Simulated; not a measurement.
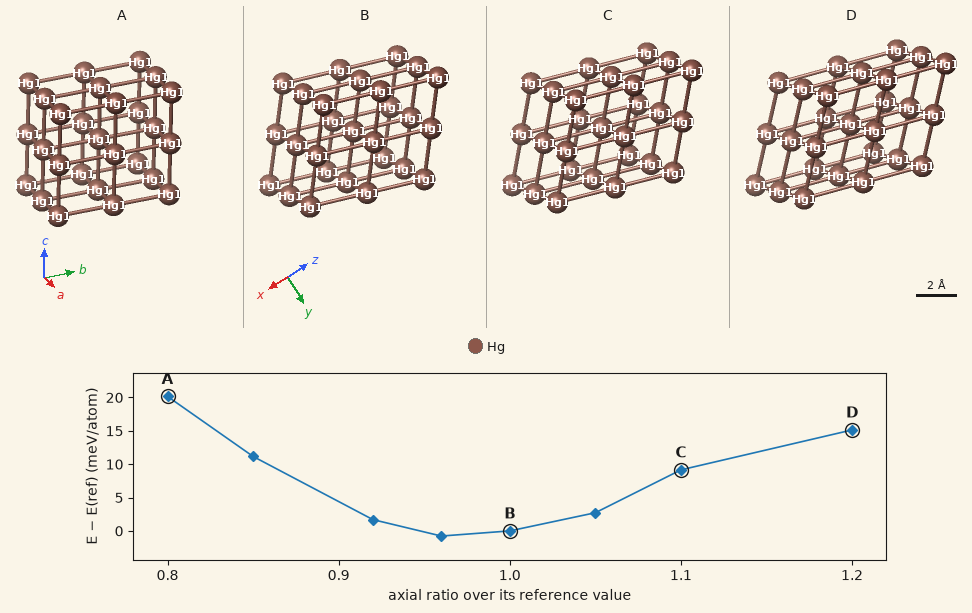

Crystalline Hg (R-3m): the ratio of the cell's length along z to its lengths across, counted as 1 for the reference, is changed at fixed volume (a c/a path), with the atoms kept at their fractional coordinates. x, y and z are the Cartesian axes of the input. The lettered frames are marked on the plot. Style: ball-and-stick. Shown: the cell of the calculation, repeated 2 × 2 × 2 with one cell outlined, slightly off an axis.

Theory: DFT PBEsol, scalar-relativistic, plane waves, PAW. Settings: plane-wave cutoff 420 eV; k-point mesh 21 × 21 × 21; occupations gaussian; smearing width 0.15 eV; no spin polarisation. Energies (free energies at the smearing named) are counted from the cell as listed in its source, which wasn't relaxed.

What does the scan show?

Answer. Of the computed points the lowest is at the relative ratio 0.96, −0.8 meV/atom. The end points stand at 20.2 meV/atom (0.80) and 15.1 meV/atom (1.20). The unrelaxed reference is under a pressure of 0.9 GPa. The distortion keeps the space group R-3m. At the relative ratio 0.80 the cell of the drawing goes a 2.997 → 2.887 Å, b 2.997 → 2.887 Å, c 2.997 → 2.887 Å, α 70.5° → 80.4°, β 70.5° → 80.4°, γ 70.5° → 80.4°.

Time and hardware: 8 of the runs behind this (PBEsol single point) took 10 to 11 s of wall time each (median 11 s), on one thread (processor not recorded). Launch command: `dft run input.yaml --threads 1 --pin off --max-ram 1228MiB --backend cpu --events-out ev --progress --plain --runs-dir out`. The program was a development build.
